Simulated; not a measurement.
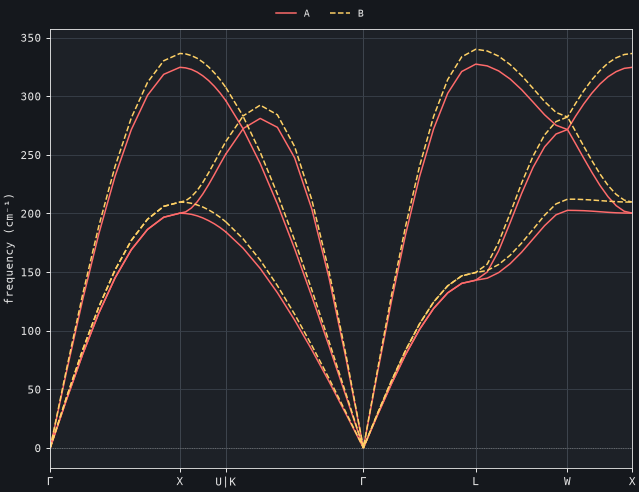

The figure compares two calculations of the phonon dispersion along Γ–X–U|K–Γ–L–W–X. The first is for Al, space group Fm-3m (No. 225).

Starting cell:
```
CELL_PARAMETERS angstrom
0.00000 2.00823 2.00823
2.00823 0.00000 2.00823
2.00823 2.00823 0.00000
ATOMIC_POSITIONS crystal
Al 0.00000 0.00000 0.00000
```

How it was computed, with an electronic-structure code: harmonic phonon frequencies at points of high symmetry, interpolated from the force constants of a q mesh with the long-range term in polar insulators, imaginary frequencies are negative; plane waves with PAW datasets, Γ-centred k mesh. Level: PBEsol, no spin polarisation.

- wave cutoff: 420 eV
- k mesh: 20×20×20
- occupations: Fermi–Dirac
- smearing width: 0.15 eV
- pressure: 0 GPa
- phonon method: linear response
- q mesh: 2×2×2

In the second, the cell is compressed by 2.0 % in volume, to 15.87 Å³/atom.

Q: Which of A and B is the second calculation, and what did the change do?

A: B. The highest frequency on the path rises from 327.3 to 340.0 cm⁻¹ (+3.9 %) and the lowest frequency at U rises from 184.2 to 192.8 cm⁻¹ (+4.7 %). The shift of the highest frequency on the path amounts to a Grüneisen parameter of 1.88.

For both, limits of the calculation: levels loosely converged; metal sensitive to the k mesh.

Timing: of two timed runs behind this (PBEsol phonon), the shorter needed 37 s of wall time and the longer 38 s, on one thread of Intel Xeon Platinum 8175M (Skylake/Cascade Lake). Launch command: `dft run input.yaml --threads 1 --pin off --max-ram 3072MiB --backend cpu --events-out ev --progress --plain --runs-dir out`. The hosts were shared with other jobs. The program was a development build.
